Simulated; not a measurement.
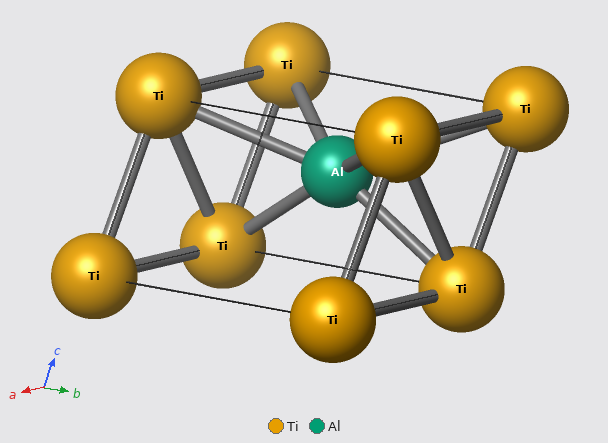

Crystal structure, ball-and-stick style, seen from a general direction. Thin lines show the conventional unit cell, with boundary atoms drawn in all their periodic places. Cell: a = 2.867 Å, b = 4.678 Å, c = 2.867 Å, α = 90.00°, β = 120.00°, γ = 90.00°.

Describe the crystal.

- Composition: TiAl.
- The atoms follow space group Pm (No. 6); the Bravais lattice is primitive monoclinic.
- One cell contains 1 Ti, 1 Al, 2 atoms in all.
- Ti is linked to six Ti and six Al in a distorted anticuboctahedral arrangement (about 2.9 Å to Ti, 2.8 to 3.0 Å to Al). Each Al atom is coordinated by six Ti and six Al in a distorted anticuboctahedral arrangement (about 2.8 to 3.0 Å to Ti, 2.9 Å to Al).
- The bonds build a three-dimensional framework.

The cell started as a structure listed in the Materials Project. The cell was then strained or its atoms displaced on purpose. A calculation with the program used it as input.

The PBE single point behind this (2 atoms in its input) took 8.8 s of wall time on one thread (processor not recorded). The program was a development build.
